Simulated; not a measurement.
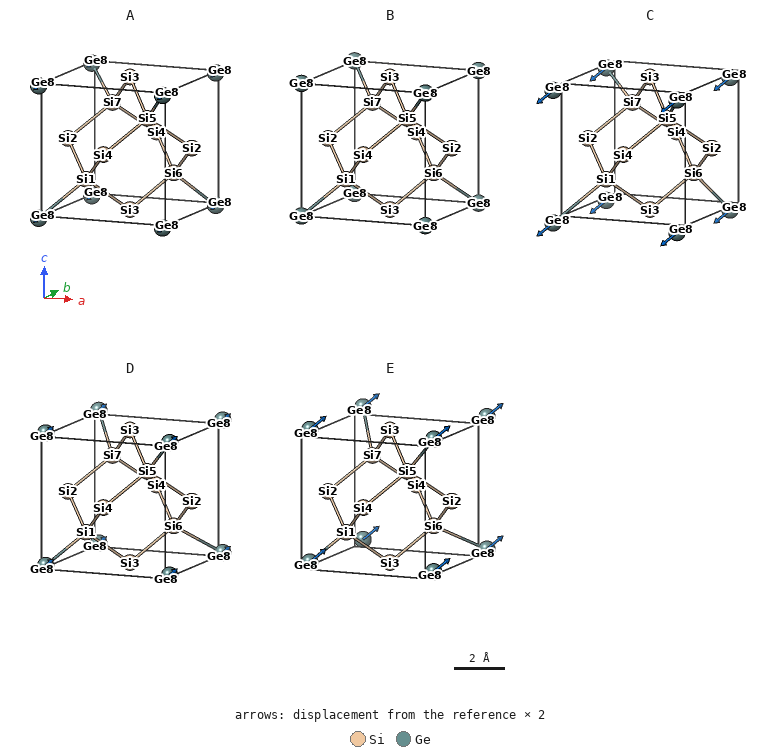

Energy scan for a crystal of Si$_{7}$Ge (P-43m), in which Ge8 (one in each cell of 8 atoms) is moved towards the nearest copy of atom 1 (Si) at 2.391 Å, all else fixed. A ball-and-stick model of the cell of the calculation, seen slightly off an axis. Blue arrows: displacements from the reference.

Theory: DFT r2SCAN, scalar-relativistic, plane waves, PAW. Set-up: plane-wave cutoff 500 eV; k-point mesh 6 × 6 × 6; occupations gaussian; smearing width 0.05 eV; no spin polarisation. Energies (free energies at the smearing named) are counted from the cell as listed in its source, which wasn't relaxed.

Question: Order these geometries by energy, lowest first.

Answer: Lowest first: B (the displacement 0.00 Å, 0.00 eV/cell), A (the displacement −0.15 Å, 0.13 eV/cell), D (the displacement 0.225 Å, 0.41 eV/cell), C (the displacement −0.45 Å, 0.87 eV/cell), E (the displacement 0.45 Å, 2.07 eV/cell). Over the whole scan: of the computed points the lowest is at the displacement 0.00 Å, 0.00 eV/cell. A fit over the points gives a curvature at zero of about 13 eV/Å². The well is lopsided: at ±0.450 Å the energy is 2.4 times higher on the positive side. At the highest point the shortest interatomic distance is 1.94 Å, against 2.36 Å in the reference. The distortion takes the space group from P-43m to R3m.

Timing: 10 of the runs behind this (r2SCAN single point; inputs of 8 atoms) took 5.3 to 7.5 s of wall time each (median 7.1 s), on 2 threads of Intel Xeon 6975P-C (Granite Rapids). Launch command: `dft run input.yaml --threads 2 --pin off --max-ram 5120MiB --backend cpu --events-out ev --progress --plain --runs-dir out`. The hosts were shared, so the times are rough. The program was a development build.
